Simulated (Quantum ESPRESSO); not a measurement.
# Run report: NiS, relaxation of cell and atoms (part 1 of 2)

- system: NiS (P6₃/mmc, 4 atoms in the cell)
- method: Kohn-Sham DFT of a periodic cell, LDA, PseudoDojo 0.4.1 SR LDA standard, spin-polarised (Quantum ESPRESSO 7.5)

The structure derives from an entry of the Crystallography Open Database.

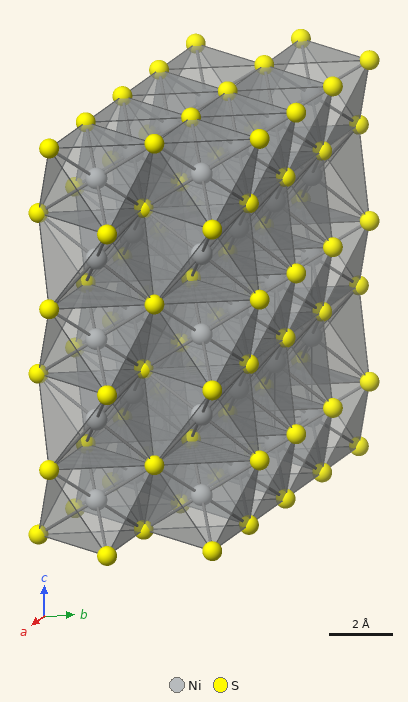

Figure 1. The structure as given in the input (polyhedral view of the cell of the calculation, repeated 3 × 1 × 2, seen slightly off an axis; polyhedra are completed across the faces of the cell).

Key numbers

```tsv
quantity	value
outcome	converged
space group (tolerance 0.01 Å)	P6₃/mmc (194)
electrons treated	48
free energy	−9728.3614 eV
Fermi energy	14.760 eV
gap on the k-point mesh	none (metallic)
net moment of the cell	0.00 μB
integrated absolute moment	0.00 μB
pressure	−0.01 GPa
final volume	49.53 Å³
largest force (length of the vector) at the end	under 0.001 eV/Å
final cell	a = 3.385 Å, b = 3.385 Å, c = 4.993 Å, α = 90.00°, β = 90.00°, γ = 120.00°
hardware	1 thread of Intel Xeon (Granite Rapids), 16 GiB of memory available, shared host
wall time	5.7 min
peak memory	0.18 GiB
```

Notes

Points of doubt noted for this run: coarse mesh.

Input file
```
&CONTROL
  calculation = 'vc-relax'
  prefix = 'pwscf'
  outdir = './tmp'
  pseudo_dir = './pseudo'
  tprnfor = .true.
  tstress = .true.
  disk_io = 'low'
  nstep = 40
  forc_conv_thr = 0.0004
  etot_conv_thr = 1d-05
/
&SYSTEM
  ibrav = 0
  nat = 4
  ntyp = 2
  ecutwfc = 98
  nbnd = 36
  occupations = 'smearing'
  smearing = 'fd'
  degauss = 0.00367493
  nspin = 2
  starting_magnetization(1) = 0.0556
  starting_magnetization(2) = 0
/
&ELECTRONS
  conv_thr = 8d-10
  electron_maxstep = 120
  mixing_beta = 0.3
/
&IONS
  ion_dynamics = 'bfgs'
/
&CELL
  cell_dynamics = 'bfgs'
  press = 0
  press_conv_thr = 0.3
/
ATOMIC_SPECIES
Ni    58.6934 Ni.upf
S     32.0600 S.upf
CELL_PARAMETERS angstrom
   3.4250000000    0.0000000000    0.0000000000
  -1.7125000000    2.9661370080    0.0000000000
   0.0000000000    0.0000000000    5.3400000000
ATOMIC_POSITIONS angstrom
Ni     0.0000000000    0.0000000000    2.6700000000
Ni     0.0000000000    0.0000000000    0.0000000000
S      1.7125000002    0.9887123359    4.0050000000
S     -0.0000000002    1.9774246721    1.3350000000
K_POINTS automatic
5 5 3 0 0 0
```

Command:
```bash
OMP_NUM_THREADS=1 pw.x -in pw.in > pw.out
```

Log
```
This program is part of the open-source Quantum ESPRESSO suite
     for quantum simulation of materials; please cite
         "P. Giannozzi et al., J. Phys.:Condens. Matter 21 395502 (2009);
         "P. Giannozzi et al., J. Phys.:Condens. Matter 29 465901 (2017);
         "P. Giannozzi et al., J. Chem. Phys. 152 154105 (2020);
          URL
     in publications or presentations arising from this work. More details at

     Message from routine setup:
     using ibrav=0 with symmetry is DISCOURAGED, use correct ibrav instead

     G-vector sticks info
     --------------------
     sticks:   dense  smooth     PW     G-vecs:    dense   smooth      PW
     Sum        1135    1135    313                48081    48081    7221

     Using Slab Decomposition

     bravais-lattice index     =            0
     lattice parameter (alat)  =       6.4723  a.u.
     unit-cell volume          =     366.0915 (a.u.)^3
     number of atoms/cell      =            4
     number of atomic types    =            2
     number of electrons       =        48.00
     number of Kohn-Sham states=           36
     kinetic-energy cutoff     =      98.0000  Ry
     charge density cutoff     =     392.0000  Ry
     scf convergence threshold =      8.0E-10
     mixing beta               =       0.3000
     number of iterations used =            8  plain     mixing
     energy convergence thresh.=      1.0E-05
     force convergence thresh. =      4.0E-04
     press convergence thresh. =      3.0E-01
     Exchange-correlation= SLA  PW   NOGX NOGC
                           (   1   4   0   0   0   0   0)
     nstep                     =           40

     celldm(1)=   6.472312  celldm(2)=   0.000000  celldm(3)=   0.000000
     celldm(4)=   0.000000  celldm(5)=   0.000000  celldm(6)=   0.000000

     crystal axes: (cart. coord. in units of alat)
               a(1) = (   1.000000   0.000000   0.000000 )
               a(2) = (  -0.500000   0.866025   0.000000 )
               a(3) = (   0.000000   0.000000   1.559124 )

     reciprocal axes: (cart. coord. in units 2 pi/alat)
               b(1) = (  1.000000  0.577350 -0.000000 )
               b(2) = (  0.000000  1.154701  0.000000 )
               b(3) = (  0.000000 -0.000000  0.641386 )

     PseudoPot. # 1 for Ni read from file:
     Ni.upf
     Pseudo is Norm-conserving + core correction, Zval = 18.0
     Generated using ONCVPSP code by D. R. Hamann
     Using radial grid of 1340 points,  6 beta functions with:
                l(1) =   0
                l(2) =   0
                l(3) =   1
                l(4) =   1
                l(5) =   2
                l(6) =   2

     PseudoPot. # 2 for S  read from file:
     S.upf
     Pseudo is Norm-conserving + core correction, Zval =  6.0
     Generated using ONCVPSP code by D. R. Hamann
     Using radial grid of 1132 points,  6 beta functions with:
                l(1) =   0
                l(2) =   0
                l(3) =   1
                l(4) =   1
                l(5) =   2
                l(6) =   2

     atomic species   valence    mass     pseudopotential
     Ni               18.00    58.69340     Ni( 1.00)
     S                 6.00    32.06000     S ( 1.00)

     Starting magnetic structure
     atomic species   magnetization
     Ni              0.056
     S               0.000

     24 Sym. Ops., with inversion, found (12 have fractional translation)

   Cartesian axes

     site n.     atom                  positions (alat units)
         1        Ni     tau(   1) = (   0.0000000   0.0000000   0.7795620  )
         2        Ni     tau(   2) = (   0.0000000   0.0000000   0.0000000  )
         3        S      tau(   3) = (   0.5000000   0.2886751   1.1693431  )
         4        S      tau(   4) = (  -0.0000000   0.5773503   0.3897810  )

     number of k points=    10  Fermi-Dirac smearing, width (Ry)=  0.0037
                       cart. coord. in units 2pi/alat
        k(    1) = (   0.0000000   0.0000000   0.0000000), wk =   0.0133333
        k(    2) = (   0.0000000   0.0000000   0.2137953), wk =   0.0266667
        k(    3) = (   0.0000000   0.2309401   0.0000000), wk =   0.0800000
        k(    4) = (   0.0000000   0.2309401   0.2137953), wk =   0.1600000
        k(    5) = (   0.0000000   0.4618802   0.0000000), wk =   0.0800000
        k(    6) = (   0.0000000   0.4618802   0.2137953), wk =   0.1600000
        k(    7) = (   0.2000000   0.3464102   0.0000000), wk =   0.0800000
        k(    8) = (   0.2000000   0.3464102   0.2137953), wk =   0.1600000
        k(    9) = (   0.2000000   0.5773503   0.0000000), wk =   0.0800000
        k(   10) = (   0.2000000   0.5773503   0.2137953), wk =   0.1600000

     Dense  grid:    48081 G-vectors     FFT dimensions: (  45,  45,  64)

     Generating pointlists ...
     new r_m :   0.2874 (alat units)  1.8598 (a.u.) for type    1
     new r_m :   0.2874 (alat units)  1.8598 (a.u.) for type    2

     Initial potential from superposition of free atoms

     starting charge      47.9996, renormalised to      48.0000
     Starting wfcs are   28 randomized atomic wfcs +    8 random wfcs

     Self-consistent Calculation

     iteration #  1     ecut=    98.00 Ry     beta= 0.30
     Davidson diagonalization with overlap
     ethr =  1.00E-02,  avg # of iterations =  5.0

     total energy              =    -714.79596958 Ry
     estimated scf accuracy    <       0.67365508 Ry

     total magnetization       =     0.62 Bohr mag/cell
     absolute magnetization    =     0.63 Bohr mag/cell

     iteration #  2     ecut=    98.00 Ry     beta= 0.30
     Davidson diagonalization with overlap
     ethr =  1.40E-03,  avg # of iterations =  2.4

     total energy              =    -714.93952010 Ry
     estimated scf accuracy    <       0.50263061 Ry

     total magnetization       =     1.01 Bohr mag/cell
     absolute magnetization    =     1.02 Bohr mag/cell

     iteration #  3     ecut=    98.00 Ry     beta= 0.30
     Davidson diagonalization with overlap
     ethr =  1.05E-03,  avg # of iterations =  1.1

     total energy              =    -714.99768306 Ry
     estimated scf accuracy    <       0.02776732 Ry

     total magnetization       =     0.62 Bohr mag/cell
     absolute magnetization    =     0.64 Bohr mag/cell

     iteration #  4     ecut=    98.00 Ry     beta= 0.30
     Davidson diagonalization with overlap
     ethr =  5.78E-05,  avg # of iterations =  3.8

     total energy              =    -715.00224286 Ry
     estimated scf accuracy    <       0.00614106 Ry

     total magnetization       =     0.34 Bohr mag/cell
     absolute magnetization    =     0.35 Bohr mag/cell

     iteration #  5     ecut=    98.00 Ry     beta= 0.30
     Davidson diagonalization with overlap
     ethr =  1.28E-05,  avg # of iterations =  1.9

     total energy              =    -715.00261795 Ry
     estimated scf accuracy    <       0.00187608 Ry

     total magnetization       =     0.34 Bohr mag/cell
     absolute magnetization    =     0.34 Bohr mag/cell

     iteration #  6     ecut=    98.00 Ry     beta= 0.30
     Davidson diagonalization with overlap
     ethr =  3.91E-06,  avg # of iterations =  2.6

     total energy              =    -715.00313427 Ry
     estimated scf accuracy    <       0.00154956 Ry

     total magnetization       =     0.19 Bohr mag/cell
     absolute magnetization    =     0.19 Bohr mag/cell

     iteration #  7     ecut=    98.00 Ry     beta= 0.30
     Davidson diagonalization with overlap
     ethr =  3.23E-06,  avg # of iterations =  1.1

     total energy              =    -715.00328606 Ry
     estimated scf accuracy    <       0.00018867 Ry

     total magnetization       =     0.20 Bohr mag/cell
     absolute magnetization    =     0.20 Bohr mag/cell

     iteration #  8     ecut=    98.00 Ry     beta= 0.30
     Davidson diagonalization with overlap
     ethr =  3.93E-07,  avg # of iterations =  2.4

     total energy              =    -715.00329811 Ry
     estimated scf accuracy    <       0.00005202 Ry

     total magnetization       =     0.13 Bohr mag/cell
     absolute magnetization    =     0.13 Bohr mag/cell

     iteration #  9     ecut=    98.00 Ry     beta= 0.30
     Davidson diagonalization with overlap
     ethr =  1.08E-07,  avg # of iterations =  2.1

     total energy              =    -715.00341715 Ry
     estimated scf accuracy    <       0.00000951 Ry

     total magnetization       =     0.02 Bohr mag/cell
     absolute magnetization    =     0.02 Bohr mag/cell

     iteration # 10     ecut=    98.00 Ry     beta= 0.30
     Davidson diagonalization with overlap
     ethr =  1.98E-08,  avg # of iterations =  1.4

     total energy              =    -715.00342009 Ry
     estimated scf accuracy    <       0.00000100 Ry

     total magnetization       =     0.03 Bohr mag/cell
     absolute magnetization    =     0.03 Bohr mag/cell

[... 78 further cycles ...]
     iteration #  4     ecut=    98.00 Ry     beta= 0.30
     Davidson diagonalization with overlap
     ethr =  3.10E-05,  avg # of iterations =  2.0

     total energy              =    -715.02151801 Ry
     estimated scf accuracy    <       0.00277942 Ry

     total magnetization       =     0.00 Bohr mag/cell
     absolute magnetization    =     0.00 Bohr mag/cell

     iteration #  5     ecut=    98.00 Ry     beta= 0.30
     Davidson diagonalization with overlap
     ethr =  5.79E-06,  avg # of iterations =  1.6

     total energy              =    -715.02122627 Ry
     estimated scf accuracy    <       0.00062484 Ry

     total magnetization       =    -0.00 Bohr mag/cell
     absolute magnetization    =     0.00 Bohr mag/cell

     iteration #  6     ecut=    98.00 Ry     beta= 0.30
     Davidson diagonalization with overlap
     ethr =  1.30E-06,  avg # of iterations =  2.0

     total energy              =    -715.02136399 Ry
     estimated scf accuracy    <       0.00004749 Ry

     total magnetization       =    -0.00 Bohr mag/cell
     absolute magnetization    =     0.00 Bohr mag/cell

     iteration #  7     ecut=    98.00 Ry     beta= 0.30
     Davidson diagonalization with overlap
     ethr =  9.89E-08,  avg # of iterations =  2.0

     total energy              =    -715.02137130 Ry
     estimated scf accuracy    <       0.00001110 Ry

     total magnetization       =    -0.00 Bohr mag/cell
     absolute magnetization    =     0.00 Bohr mag/cell

     iteration #  8     ecut=    98.00 Ry     beta= 0.30
     Davidson diagonalization with overlap
     ethr =  2.31E-08,  avg # of iterations =  2.0

     total energy              =    -715.02137262 Ry
     estimated scf accuracy    <       0.00000008 Ry

     total magnetization       =    -0.00 Bohr mag/cell
     absolute magnetization    =     0.00 Bohr mag/cell

     iteration #  9     ecut=    98.00 Ry     beta= 0.30
     Davidson diagonalization with overlap
     ethr =  1.73E-10,  avg # of iterations =  3.2

     total energy              =    -715.02137267 Ry
     estimated scf accuracy    <       0.00000002 Ry

     total magnetization       =    -0.00 Bohr mag/cell
     absolute magnetization    =     0.00 Bohr mag/cell

     iteration # 10     ecut=    98.00 Ry     beta= 0.30
     Davidson diagonalization with overlap
     ethr =  3.78E-11,  avg # of iterations =  2.1

     total energy              =    -715.02137266 Ry
     estimated scf accuracy    <       0.00000002 Ry

     total magnetization       =    -0.00 Bohr mag/cell
     absolute magnetization    =     0.00 Bohr mag/cell

     iteration # 11     ecut=    98.00 Ry     beta= 0.30
     Davidson diagonalization with overlap
     ethr =  3.78E-11,  avg # of iterations =  2.0

     total energy              =    -715.02137267 Ry
     estimated scf accuracy    <          1.3E-09 Ry

     total magnetization       =    -0.00 Bohr mag/cell
     absolute magnetization    =     0.00 Bohr mag/cell

     iteration # 12     ecut=    98.00 Ry     beta= 0.30
     Davidson diagonalization with overlap
     ethr =  2.63E-12,  avg # of iterations =  2.0

     total energy              =    -715.02137267 Ry
     estimated scf accuracy    <          1.4E-10 Ry

     total magnetization       =    -0.00 Bohr mag/cell
     absolute magnetization    =     0.00 Bohr mag/cell

     iteration # 13     ecut=    98.00 Ry     beta= 0.30
     Davidson diagonalization with overlap
     ethr =  2.84E-13,  avg # of iterations =  2.0
```
